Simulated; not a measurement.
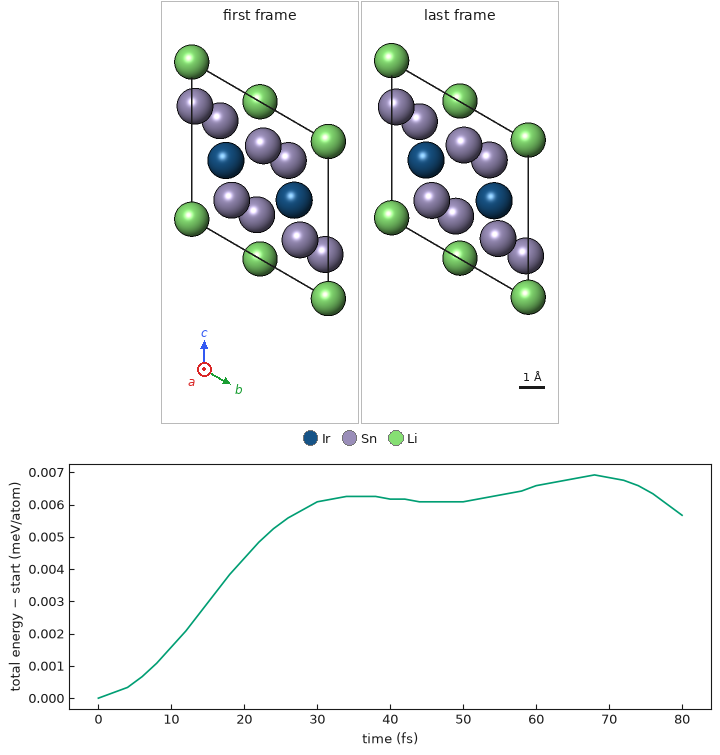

First-principles dynamics of a 12-atom cell of LiSn₄Ir (set up in I4/mcm), 80 fs long. Style: spheres-only. Shown: the reduced simulation cell, along the a axis. Lengths and directions refer to the drawn axes.

The calculation used DFT, PAW plane waves, PBE. Settings: plane-wave cutoff 420 eV; k-point mesh 3 × 3 × 3; Fermi-Dirac smearing 0.1 eV; constant energy (NVE); velocities drawn for 100 K; time step 2 fs.

**How well is the energy conserved, and can the run be trusted?**

The total energy stays between 0 and 0.0069 meV per atom of its start. A straight-line fit has a slope that amounts to +0.0059 meV per atom over 80 fs (0.1 % of the mean kinetic energy), and the ripple about it is under 0.1 % of the kinetic energy's fluctuation. With a drift under 2 % and a ripple under 7 %, the integration is accurate. Over the second half the temperature averages 27 K (spread ±4 K). The potential energy in the second half lies on average 8.6 meV per atom above the first frame.

Cost: 6.4 min on 2 threads of Arm Neoverse V1, on a shared host, peak memory 0.87 GiB.
